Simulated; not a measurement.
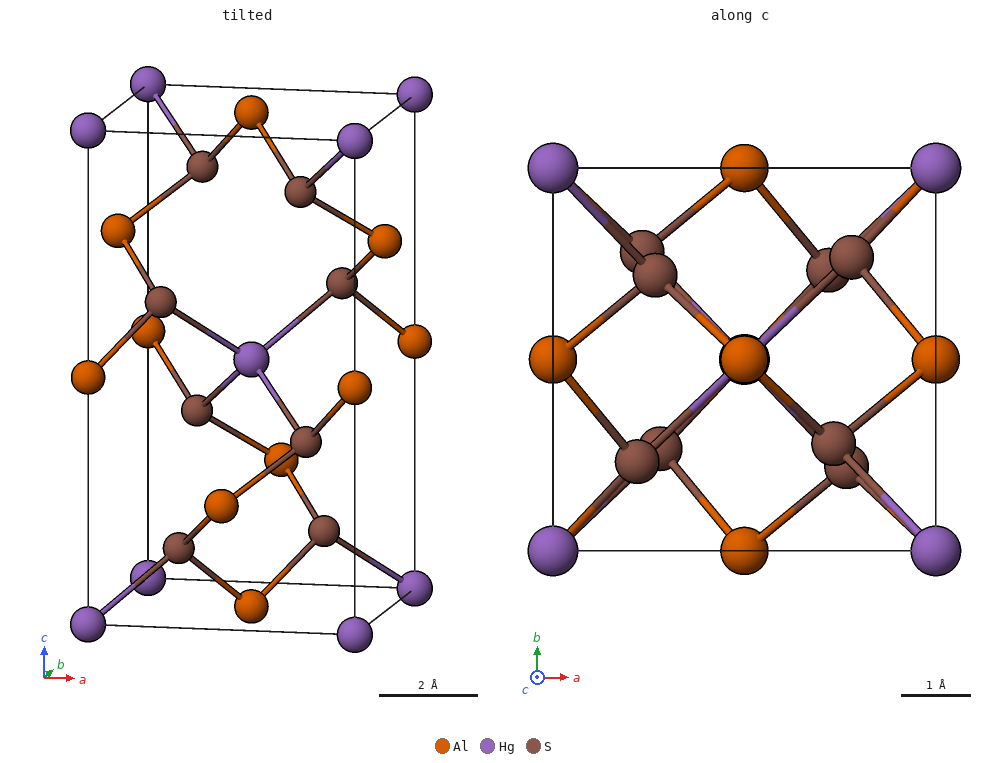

Shown here is a ball-and-stick view of the crystal, taken slightly off an axis and along the c axis. The frame is the conventional unit cell; atoms at its boundary are shown with their periodic copies.

Al₂HgS₄, space group I-4 (No. 82), a = 5.580 Å, b = 5.580 Å, c = 10.235 Å, α = 90.00°, β = 90.00°, γ = 90.00°. The structure was taken from a structure listed in the Materials Project. Earlier steps of the study may have refined or changed the cell and positions. It was the input of a calculation with the program.

This one geometry was computed with an electronic-structure code (DFT, plane waves, PAW) at six levels of theory: r2SCAN, HSE06, LDA, PBE with spin-orbit coupling, PBE and r2SCAN0. It was relaxed beforehand with r2SCAN.

**Which level gives the highest pressure at this volume, and what does that say about its equilibrium volume?**

Highest: PBE with spin-orbit coupling (1.5 GPa) and PBE (1.7 GPa), which points to the largest equilibrium volume. Lowest, with the smallest volume: LDA (-2.5 GPa). Levels within 0.5 GPa of each other can't be told apart.

**How does the band gap change with the level of theory?**

LDA: a gap of 1.90 eV, indirect; PBE with spin-orbit coupling: a gap of 2.09 eV, indirect; PBE: a gap of 2.11 eV, indirect; r2SCAN: a gap of 2.49 eV, indirect; HSE06: a gap of 3.13 eV, indirect; r2SCAN0: a gap of 4.07 eV, indirect.

**Collect the results in a table.**

| level | cutoff (eV) | k-mesh of the run's cell | gap (eV) | pressure (GPa) |
| --- | --- | --- | --- | --- |
| r2SCAN | 500 | 6×6×6 | 2.49 | 0.0 |
| HSE06 | 420 | 4×4×4 | 3.13 | 0.0 |
| LDA | 420 | 6×6×6 | 1.90 | -2.5 |
| PBE with spin-orbit coupling | 420 | 6×6×6 | 2.09 | 1.5 |
| PBE | 420 | 6×6×6 | 2.11 | 1.7 |
| r2SCAN0 | 500 | 4×4×4 | 4.07 | -1.0 |

Gaps are taken on the k-mesh, the band path or extra points of each run.

Run times: 6 timed runs behind this (inputs of 7 atoms) needed 8.1 to 76 s of wall time each (median 16 s), on 2 threads of AMD EPYC 7R13 (Zen 3), plus one NVIDIA H100 GPU for 3 of the runs. Of these: LDA single point, 8.1 s on 2 threads; PBE band structure, 12 s on 2 threads; r2SCAN single point, 18 s on 2 threads; r2SCAN0 single point, 64 s on one NVIDIA H100 GPU, with 2 threads; HSE06 single point, 76 s on one NVIDIA H100 GPU, with 2 threads. Each time covers all that its run computed. The hosts were shared, and the program was a development build.
